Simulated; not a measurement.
## Ti$_{8}$HO$_{16}$ (charge +1): nudged elastic band (part 1 of 3)

System: Ti$_{8}$HO$_{16}$ (defect cell, 25 atoms in the cell, total charge +1).
Method: DFT PBE, scalar-relativistic, plane waves, PAW, no spin polarisation.

The structure derives from an entry of the Crystallography Open Database. Figures and captions count atoms from 1; the log counts them from 0 in places.

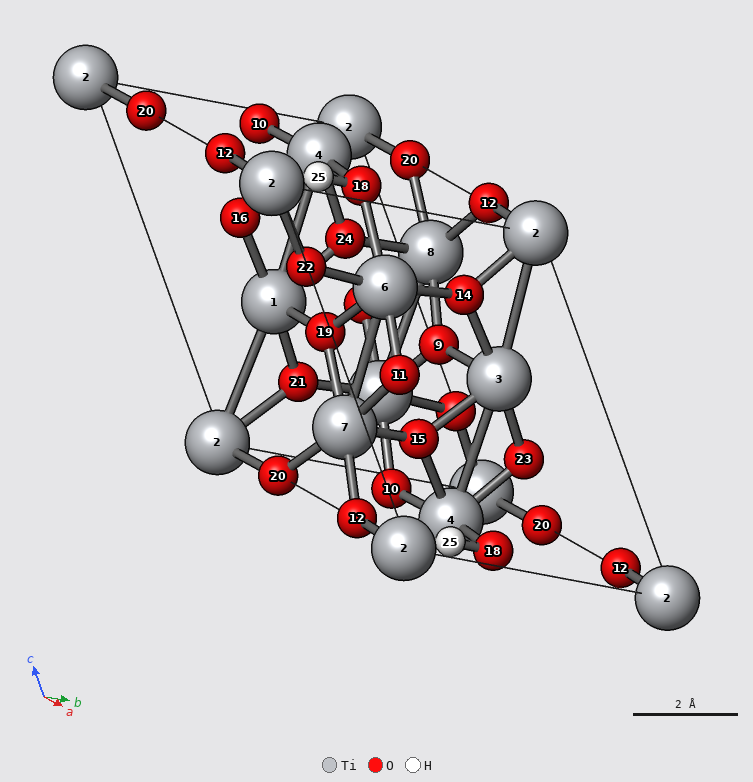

The starting structure (ball-and-stick view of the cell of the calculation, seen at an oblique angle; atoms are numbered from 1 in the order of the input). An atom can appear more than once, as a periodic image.

## Key numbers

```json
{"quantity": "outcome", "value": "converged"}
{"quantity": "barrier, forward", "value": "0.412 eV"}
{"quantity": "barrier, backward", "value": "0.412 eV"}
{"quantity": "electrons treated", "value": "192"}
{"quantity": "hardware", "value": "4 threads of Arm Neoverse V2, 24 GiB of memory available, shared host"}
{"quantity": "wall time", "value": "19 min (CPU time 49 min)"}
{"quantity": "peak memory", "value": "2.6 GiB"}
```

## Remarks

The cell is charged and computed with a neutralising background, so its energy and pressure depend on the cell and aren't those of a real crystal. The order of the saddle point was not checked.

## Input
```yaml
crystal:
  lattice:
    - [-4.6432750091, -4.6432750091, 0.0]
    - [-4.6432750091, 4.6432750091, 0.0]
    - [4.6432750091, 0.0, -5.9277640437]
  atoms:
    - { symbol: Ti, position: [0.2614218427, 0.2561797105, 0.4999370897] }
    - { symbol: Ti, position: [1.0024622075, -0.0240698001, 0.0007710923] }
    - { symbol: Ti, position: [0.7617593599, 0.7580255769, 0.5015328789] }
    - { symbol: Ti, position: [0.4771763095, 0.5262313442, 0.0006228752] }
    - { symbol: Ti, position: [0.1467530643, 0.6243236834, 0.2674383204] }
    - { symbol: Ti, position: [0.8795567097, 0.3584129329, 0.7327092986] }
    - { symbol: Ti, position: [0.6205977311, 0.1449149202, 0.2451992886] }
    - { symbol: Ti, position: [0.3749003112, 0.8989588459, 0.7548932242] }
    - { symbol: O, position: [0.4463830181, 0.7536597791, 0.5035778709] }
    - { symbol: O, position: [0.1875703488, 0.5045041738, -7.3571e-06] }
    - { symbol: O, position: [0.9427426696, 0.2505322284, 0.4963528716] }
    - { symbol: O, position: [0.6957215356, 0.0148690033, -0.0001900133] }
    - { symbol: O, position: [0.1175795146, 0.9224371895, 0.2485606595] }
    - { symbol: O, position: [0.8690886053, 0.6741791409, 0.7515133685] }
    - { symbol: O, position: [0.6147738346, 0.4313221931, 0.2501681034] }
    - { symbol: O, position: [0.3642840331, 0.1806742942, 0.7493163508] }
    - { symbol: O, position: [0.0548178218, 0.7435757986, 0.4995433416] }
    - { symbol: O, position: [0.7919526215, 0.4634411133, -0.0002351863] }
    - { symbol: O, position: [0.5552279418, 0.244348555, 0.5003025554] }
    - { symbol: O, position: [0.3047140492, -0.007608447, 7.3571e-06] }
    - { symbol: O, position: [0.1303668557, 0.3167498063, 0.2501771841] }
    - { symbol: O, position: [0.880096745, 0.0668214378, 0.7495245934] }
    - { symbol: O, position: [0.6290670678, 0.820727642, 0.2512651254] }
    - { symbol: O, position: [0.3778243829, 0.5693395186, 0.7489246691] }
    - { symbol: H, position: [0.7738726502, 0.3137060264, 0.9991315731] }
total_charge: 1
basis:
  ecutwfc: 420
  xc_grid: 2
kpoints:
  mp_grid: { grid: [3, 3, 3], shift: [0.0, 0.0, 0.0] }
hamiltonian:
  xc: pbe
scf:
  occupations: { method: gaussian, width: 0.02 }
output:
  forces: true
neb:
  images: 5
  f_tol: 0.05
  max_iterations: 70
  order_check: false
  final_atoms:
    - { symbol: Ti, position: [0.2385781573, 0.2438202895, 0.5000629103] }
    - { symbol: Ti, position: [1.0228236905, -0.0262313442, -0.0006228752] }
    - { symbol: Ti, position: [0.7382406401, 0.7419744231, 0.4984671211] }
    - { symbol: Ti, position: [0.4975377925, 0.5240698001, -0.0007710923] }
    - { symbol: Ti, position: [0.1250996888, 0.6010411541, 0.2451067758] }
    - { symbol: Ti, position: [0.8794022689, 0.3550850798, 0.7548007114] }
    - { symbol: Ti, position: [0.6204432903, 0.1415870671, 0.2672907014] }
    - { symbol: Ti, position: [0.3532469357, 0.8756763166, 0.7325616796] }
    - { symbol: O, position: [0.4451821782, 0.7564242014, 0.5004566584] }
    - { symbol: O, position: [0.1952859508, 0.507608447, -7.3571e-06] }
    - { symbol: O, position: [0.9447720582, 0.255651445, 0.4996974446] }
    - { symbol: O, position: [0.7080473785, 0.0365588867, 0.0002351863] }
    - { symbol: O, position: [0.1221756171, 0.9306604814, 0.2510753309] }
    - { symbol: O, position: [0.8709329322, 0.679272358, 0.7487348746] }
    - { symbol: O, position: [0.619903255, 0.4331785622, 0.2504754066] }
    - { symbol: O, position: [0.3696331443, 0.1832501937, 0.7498228159] }
    - { symbol: O, position: [0.0536169819, 0.7463402209, 0.4964221291] }
    - { symbol: O, position: [0.8042784644, 0.4851309967, 0.0001900133] }
    - { symbol: O, position: [0.5572573304, 0.2494677716, 0.5036471284] }
    - { symbol: O, position: [0.3124296512, -0.0045041738, 7.3571e-06] }
    - { symbol: O, position: [0.1357159669, 0.3193257058, 0.2506836492] }
    - { symbol: O, position: [0.8852261654, 0.0686778069, 0.7498318966] }
    - { symbol: O, position: [0.6309113947, 0.8258208591, 0.2484866315] }
    - { symbol: O, position: [0.3824204854, 0.5775628105, 0.7514393405] }
    - { symbol: H, position: [0.7261273498, 0.1862939736, 1.0008684269] }
```

Run as:
```bash
dft run input.yaml --threads 4 --pin off --max-ram 10240MiB --backend cpu --events-out ev --progress --plain --runs-dir out
```

## The program's output
```
Warning: neb: disabling space-group detection — the band's intermediate images generally break the endpoint symmetry, so no spatial operation reduces the k-mesh or symmetrises the density, except that a semilocal band can use its path's symmetry ahead of convergence; time reversal is kept, so that k and −k are solved as one point where they differ and the mesh holds both, and exact exchange and, on two spinor components, a DFT+U term hold to it where the run has them: on two components no moment then forms, and a state that bears one, which a typed moment (crystal.atoms[].spin; refused beside efield: under a hybrid functional) reaches, can lie lower, under hf by electronvolts; crystal.symmetry.detect: false (a key that needs symmetry detection or time reversal refuses this as the deck is read) with time_reversal: false beside it drops time reversal too
Engine: dft, aarch64-unknown-linux-gnu
Pseudopotentials: kind: paw
Pseudopotential: Ti, paw, valence charge 12, recommended cutoff 420 eV (normal), Ti.paw
Pseudopotential: O, paw, valence charge 6, recommended cutoff 420 eV (normal), O.paw
Pseudopotential: H, paw, valence charge 1, recommended cutoff 420 eV (normal), H.paw
Functional definition: PBE
  parameter kappa = 0.804
  parameter beta = 0.06672455060314922
  exchange = pbe_x(kappa = kappa, mu = beta*pi^2/3)
  correlation = pbe_c(beta = beta)
parallel-image band execution: 4 concurrent image workers
NEB image 0
Crystal: 25 atoms, lattice volume = 255.605 Å³
Basis set: ecut = 420 eV, 4995 PW (Γ), exchange–correlation on 90×90×108 points (8 copies of the dense FFT grid, shifted against one another)
Bands: 121, of which v1, the nominal top of the filled ones, is band 96 counted from 1 (95 counted from 0)
Symmetry: 1 space group operations
k-points: 14 of 27 (time reversal used)
Non-local potential: Ti, projectors of the file, l = 0: 3, l = 1: 2, l = 2: 3, l = 3: 1
Non-local potential: O, projectors of the file, l = 0: 2, l = 1: 2, l = 2: 1
Non-local potential: H, projectors of the file, l = 0: 2, l = 1: 1
PAW form: soft (Blöchl's): semilocal exchange-correlation on the pseudo side does not see the compensation charge
PAW one-centre angular grid: Ti, 590 points (default); XC on 64 Gauss nodes
PAW one-centre angular grid: O, 110 points (default); XC on 64 Gauss nodes
PAW one-centre angular grid: H, 110 points (default); XC on 64 Gauss nodes
Initial density: superposition of atomic densities (neutral atoms scaled as one to the charged cell's electrons: chi_scale 0, normalization atom), corrected by the library's trained network
Initial wavefunctions: pseudopotential atomic-orbital guess
Functional: x = pbe(κ = 0.804, μ = 0.2195149727645171), c = pbe(β = 0.06672455060314922)
SCF iter   1: F=—  HF=-29135.807653 eV  |F-HF|=—  |Δ(HF+E_count)|=         —  Δρ=9.80e-3  dr2=2.32e-1  ethr=1.77e-3  ⟨swp⟩=4.9  Hψ=6312  notcnv=0  defer=62
preconditioner: auto → Resta (q_TF=auto, 2.601 Å⁻¹)  ε∞=8.7  [insulator: Δε(μ)=1.981 eV  Ē_g=9.482 eV  σ=0.020 eV  W_gap=1.00  n_scr=68 (ndim 8)  ℏωp=26.3 eV  f_vac=0.021  D(μ)=0.00/eV (n_scr^D=0)  ε∞_Penn≈8.7]
SCF iter   2: F=—  HF=-29135.756521 eV  |F-HF|=—  |Δ(HF+E_count)|=   5.11e-2  Δρ=4.86e-3  dr2=4.71e-2  ethr=1.21e-4  ⟨swp⟩=3.0  Hψ=3376  notcnv=0  defer=265
SCF iter   3: F=—  HF=-29135.752203 eV  |F-HF|=—  |Δ(HF+E_count)|=   4.32e-3  Δρ=2.19e-3  dr2=1.50e-2  ethr=2.45e-5  ⟨swp⟩=2.2  Hψ=2401  notcnv=0  defer=265
SCF iter   4: F=—  HF=-29135.751340 eV  |F-HF|=—  |Δ(HF+E_count)|=   8.62e-4  Δρ=6.79e-4  dr2=1.47e-3  ethr=7.83e-6  ⟨swp⟩=2.0  Hψ=2171  notcnv=0  defer=265
SCF iter   5: F=—  HF=-29135.751661 eV  |F-HF|=—  |Δ(HF+E_count)|=   3.21e-4  Δρ=3.83e-4  dr2=3.45e-4  ethr=7.67e-7  ⟨swp⟩=2.0  Hψ=2410  notcnv=0  defer=265
SCF iter   6: F=—  HF=-29135.751684 eV  |F-HF|=—  |Δ(HF+E_count)|=   2.32e-5  Δρ=1.63e-4  dr2=7.76e-5  ethr=1.80e-7  ⟨swp⟩=2.0  Hψ=2325  notcnv=0  defer=265
SCF iter   7: F=—  HF=-29135.751389 eV  |F-HF|=—  |Δ(HF+E_count)|=   2.95e-4  Δρ=8.63e-5  dr2=2.56e-5  ethr=4.04e-8  ⟨swp⟩=2.0  Hψ=2376  notcnv=0  defer=265
SCF iter   8: F=—  HF=-29135.751393 eV  |F-HF|=—  |Δ(HF+E_count)|=   4.03e-6  Δρ=3.23e-5  dr2=3.17e-6  ethr=1.34e-8  ⟨swp⟩=2.0  Hψ=2343  notcnv=0  defer=265
SCF iter   9: F=—  HF=-29135.751394 eV  |F-HF|=—  |Δ(HF+E_count)|=   9.49e-7  Δρ=1.68e-5  dr2=7.19e-7  ethr=1.65e-9  ⟨swp⟩=2.0  Hψ=2295  notcnv=0  defer=265
SCF iter  10: F=—  HF=-29135.751394 eV  |F-HF|=—  |Δ(HF+E_count)|=   8.89e-8  Δρ=6.46e-6  dr2=1.05e-7  ethr=3.75e-10  ⟨swp⟩=2.0  Hψ=2294  notcnv=0  defer=265
SCF iter  11: F=-29135.751394 eV  HF=-29135.751394 eV  |F-HF|=1.70e-8  |Δ(HF+E_count)|=   7.96e-8  Δρ=3.33e-6  dr2=3.47e-8  ethr=5.21e-11  ⟨swp⟩=4.0  Hψ=5087  notcnv=0
SCF 1 converged in 11 iterations: F = -29135.751394 eV  dr2 = 3.47e-8
  greatest PAW one-centre occupation: 0.999 electrons in one spin orbital (limit 2), on the Ti atom at site 0 (counted from 0), in its partial waves of l = 0
NSCF: frozen V_eff on 14 k-points
NEB image 6
SCF iter   1: F=—  HF=-29135.807558 eV  |F-HF|=—  |Δ(HF+E_count)|=         —  Δρ=9.80e-3  dr2=2.32e-1  ethr=1.77e-3  ⟨swp⟩=4.9  Hψ=6312  notcnv=0  defer=64
SCF iter   2: F=—  HF=-29135.756447 eV  |F-HF|=—  |Δ(HF+E_count)|=   5.11e-2  Δρ=4.86e-3  dr2=4.71e-2  ethr=1.21e-4  ⟨swp⟩=3.0  Hψ=3376  notcnv=0  defer=265
SCF iter   3: F=—  HF=-29135.752124 eV  |F-HF|=—  |Δ(HF+E_count)|=   4.32e-3  Δρ=2.19e-3  dr2=1.50e-2  ethr=2.45e-5  ⟨swp⟩=2.2  Hψ=2401  notcnv=0  defer=265
SCF iter   4: F=—  HF=-29135.751262 eV  |F-HF|=—  |Δ(HF+E_count)|=   8.62e-4  Δρ=6.78e-4  dr2=1.47e-3  ethr=7.82e-6  ⟨swp⟩=2.0  Hψ=2170  notcnv=0  defer=265
SCF iter   5: F=—  HF=-29135.751575 eV  |F-HF|=—  |Δ(HF+E_count)|=   3.14e-4  Δρ=3.84e-4  dr2=3.45e-4  ethr=7.66e-7  ⟨swp⟩=2.0  Hψ=2410  notcnv=0  defer=265
SCF iter   6: F=—  HF=-29135.751586 eV  |F-HF|=—  |Δ(HF+E_count)|=   1.06e-5  Δρ=1.63e-4  dr2=7.75e-5  ethr=1.80e-7  ⟨swp⟩=2.0  Hψ=2325  notcnv=0  defer=265
SCF iter   7: F=—  HF=-29135.751389 eV  |F-HF|=—  |Δ(HF+E_count)|=   1.97e-4  Δρ=8.65e-5  dr2=2.56e-5  ethr=4.04e-8  ⟨swp⟩=2.0  Hψ=2376  notcnv=0  defer=265
SCF iter   8: F=—  HF=-29135.751393 eV  |F-HF|=—  |Δ(HF+E_count)|=   4.03e-6  Δρ=3.23e-5  dr2=3.16e-6  ethr=1.34e-8  ⟨swp⟩=2.0  Hψ=2345  notcnv=0  defer=265
SCF iter   9: F=—  HF=-29135.751394 eV  |F-HF|=—  |Δ(HF+E_count)|=   9.50e-7  Δρ=1.68e-5  dr2=7.22e-7  ethr=1.65e-9  ⟨swp⟩=2.0  Hψ=2295  notcnv=0  defer=265
SCF iter  10: F=—  HF=-29135.751394 eV  |F-HF|=—  |Δ(HF+E_count)|=   8.87e-8  Δρ=6.47e-6  dr2=1.05e-7  ethr=3.76e-10  ⟨swp⟩=2.0  Hψ=2294  notcnv=0  defer=265
SCF iter  11: F=-29135.751394 eV  HF=-29135.751394 eV  |F-HF|=1.66e-8  |Δ(HF+E_count)|=   7.96e-8  Δρ=3.31e-6  dr2=3.43e-8  ethr=5.21e-11  ⟨swp⟩=4.0  Hψ=5086  notcnv=0
SCF 2 converged in 11 iterations: F = -29135.751394 eV  dr2 = 3.43e-8
[... from here on the iterations of each SCF are left out, up to the last one ...]
NSCF: frozen V_eff on 14 k-points
NEB end point (image 0): max|allowed force component| = 1.421e-2 eV/Å (the criterion of neb.relax_end_points is 1.000e-2)
NEB end point (image 6): max|allowed force component| = 1.421e-2 eV/Å (the criterion of neb.relax_end_points is 1.000e-2)
NEB image 1
preconditioner: auto → Resta (q_TF=auto, 2.601 Å⁻¹)  ε∞=8.8  [insulator: Δε(μ)=1.961 eV  Ē_g=9.428 eV  σ=0.020 eV  W_gap=1.00  n_scr=68 (ndim 8)  ℏωp=26.3 eV  f_vac=0.021  D(μ)=0.00/eV (n_scr^D=0)  ε∞_Penn≈8.8]
SCF 3 converged in 11 iterations: F = -29135.374759 eV  dr2 = 3.19e-8
NEB image 2
preconditioner: auto → Resta (q_TF=auto, 2.601 Å⁻¹)  ε∞=8.8  [insulator: Δε(μ)=1.953 eV  Ē_g=9.385 eV  σ=0.020 eV  W_gap=1.00  n_scr=68 (ndim 8)  ℏωp=26.3 eV  f_vac=0.021  D(μ)=0.00/eV (n_scr^D=0)  ε∞_Penn≈8.8]
SCF 4 converged in 11 iterations: F = -29134.827287 eV  dr2 = 4.20e-8
NEB image 3
preconditioner: auto → Resta (q_TF=auto, 2.601 Å⁻¹)  ε∞=8.9  [insulator: Δε(μ)=1.953 eV  Ē_g=9.366 eV  σ=0.020 eV  W_gap=1.00  n_scr=68 (ndim 8)  ℏωp=26.3 eV  f_vac=0.021  D(μ)=0.00/eV (n_scr^D=0)  ε∞_Penn≈8.9]
SCF 5 converged in 11 iterations: F = -29134.597417 eV  dr2 = 4.02e-8
NEB image 4
SCF 6 converged in 11 iterations: F = -29134.827287 eV  dr2 = 4.18e-8
NEB image 5
SCF 7 converged in 11 iterations: F = -29135.374759 eV  dr2 = 3.17e-8
NEB iter   1: max|band force component| = 2.444e0 eV/Å  barrier→ = 1.1540 eV  barrier← = 1.1540 eV  Δτ_max = 0.1379 Å  (77 SCF iters)
NEB image 1
Initial density: handed on by an earlier stage of this run
Initial wavefunctions: those handed on with the density
preconditioner: auto → Resta (q_TF=auto, 2.601 Å⁻¹)  ε∞=8.6  [insulator: Δε(μ)=2.097 eV  Ē_g=9.554 eV  σ=0.020 eV  W_gap=1.00  n_scr=68 (ndim 8)  ℏωp=26.3 eV  f_vac=0.026  D(μ)=0.00/eV (n_scr^D=0)  ε∞_Penn≈8.6]
SCF 8 converged in 9 iterations: F = -29135.617993 eV  dr2 = 5.08e-8
NEB image 2
preconditioner: auto → Resta (q_TF=auto, 2.601 Å⁻¹)  ε∞=8.6  [insulator: Δε(μ)=2.118 eV  Ē_g=9.519 eV  σ=0.020 eV  W_gap=1.00  n_scr=68 (ndim 8)  ℏωp=26.3 eV  f_vac=0.026  D(μ)=0.00/eV (n_scr^D=0)  ε∞_Penn≈8.6]
SCF 9 converged in 10 iterations: F = -29135.298045 eV  dr2 = 3.87e-8
NEB image 3
preconditioner: auto → Resta (q_TF=auto, 2.601 Å⁻¹)  ε∞=8.6  [insulator: Δε(μ)=2.136 eV  Ē_g=9.503 eV  σ=0.020 eV  W_gap=1.00  n_scr=68 (ndim 8)  ℏωp=26.3 eV  f_vac=0.027  D(μ)=0.00/eV (n_scr^D=0)  ε∞_Penn≈8.6]
SCF 10 converged in 10 iterations: F = -29135.118387 eV  dr2 = 3.24e-8
NEB image 4
preconditioner: auto → Resta (q_TF=auto, 2.601 Å⁻¹)  ε∞=8.6  [insulator: Δε(μ)=2.118 eV  Ē_g=9.519 eV  σ=0.020 eV  W_gap=1.00  n_scr=68 (ndim 8)  ℏωp=26.3 eV  f_vac=0.027  D(μ)=0.00/eV (n_scr^D=0)  ε∞_Penn≈8.6]
SCF 11 converged in 10 iterations: F = -29135.298045 eV  dr2 = 3.85e-8
NEB image 5
SCF 12 converged in 9 iterations: F = -29135.617993 eV  dr2 = 5.18e-8
NEB iter   2: max|band force component| = 1.878e0 eV/Å  barrier→ = 0.6330 eV  barrier← = 0.6330 eV  Δτ_max = 0.2000 Å  (48 SCF iters)
[... from here on the SCF iterations and repeated set-up lines of each step are left out, up to the last step ...]
NEB image 1
SCF 13 converged in 10 iterations: F = -29135.566791 eV  dr2 = 9.28e-8
NEB image 2
SCF 14 converged in 11 iterations: F = -29135.298544 eV  dr2 = 3.64e-8
NEB image 3
SCF 15 converged in 11 iterations: F = -29135.151051 eV  dr2 = 5.08e-8
NEB image 4
SCF 16 converged in 11 iterations: F = -29135.298542 eV  dr2 = 3.56e-8
NEB image 5
SCF 17 converged in 10 iterations: F = -29135.566791 eV  dr2 = 9.80e-8
NEB iter   3: max|band force component| = 2.897e0 eV/Å  barrier→ = 0.6003 eV  barrier← = 0.6003 eV  Δτ_max = 0.1000 Å  (53 SCF iters)
NEB image 1
SCF 18 converged in 9 iterations: F = -29135.700513 eV  dr2 = 5.54e-8
NEB image 2
SCF 19 converged in 10 iterations: F = -29135.512778 eV  dr2 = 4.11e-8
NEB image 3
SCF 20 converged in 9 iterations: F = -29135.326379 eV  dr2 = 9.27e-8
NEB image 4
SCF 21 converged in 10 iterations: F = -29135.512778 eV  dr2 = 4.09e-8
NEB image 5
SCF 22 converged in 9 iterations: F = -29135.700513 eV  dr2 = 5.71e-8
NEB iter   4: max|band force component| = 5.495e-1 eV/Å  barrier→ = 0.4250 eV  barrier← = 0.4250 eV  Δτ_max = 0.0190 Å  (47 SCF iters)
```
